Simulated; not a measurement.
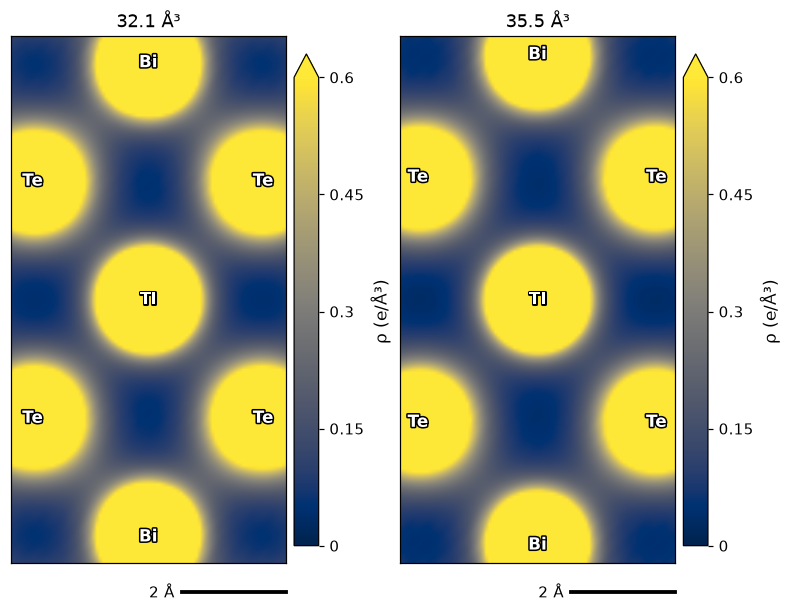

TlBiTe₂. The valence charge density (pseudo) of cells scaled evenly to different volumes (given per atom above each panel), on the (110) plane of each (indices in the axes of the cell below), at one length scale and on one colour scale.

Method: Kohn-Sham DFT of a periodic cell, PBE, built-in PAW.

The density is the valence pseudo-density of a PAW calculation; it isn't the true density close to the nuclei.

The largest cell:

```yaml
crystal:
  lattice:
    - [4.58623, 0.00000, 0.00000]
    - [-2.29311, 1.32393, 7.80728]
    - [2.29311, -3.97179, 0.00000]
  atoms:
    - { symbol: Bi, position: [0.50000, 0.50000, 0.50000] }
    - { symbol: Tl, position: [0.00000, 0.00000, 0.00000] }
    - { symbol: Te, position: [0.25000, 0.75000, 0.25000] }
    - { symbol: Te, position: [0.75000, 0.25000, 0.75000] }
```

| volume (Å³/atom) | Bi–Te contact in the plane (Å) | ρ at its midpoint (e/Å³) | pressure (GPa) | 
| --- | --- | --- | --- |
| 32.13 | 3.180 | 0.237 | 3.7 | 
| 34.19 | 3.247 | ? | ? | 
| 35.55 | 3.289 | 0.204 | −0.8 | 

### Estimate the missing row, and compare with the calculation.

Over the known rows ln ρ falls by 1.38 per Å of Bi–Te distance (the line through the two), which gives 0.216 e/Å³ at 3.247 Å; the calculation gives 0.216 e/Å³. For the pressure, a straight line in volume between the neighbouring rows gives 1.0 GPa; the calculation gives 0.7.

Cost: 3 timed runs behind this (PBE single point; inputs of 4 atoms) took 10 to 11 s of wall time each, on 2 threads of Arm Neoverse V1. Launch command: `dft run input.yaml --threads 2 --pin off --max-ram 5120MiB --backend cpu --events-out ev --progress --plain --runs-dir out`. The hosts were shared, so the times are rough. The program was a development build.
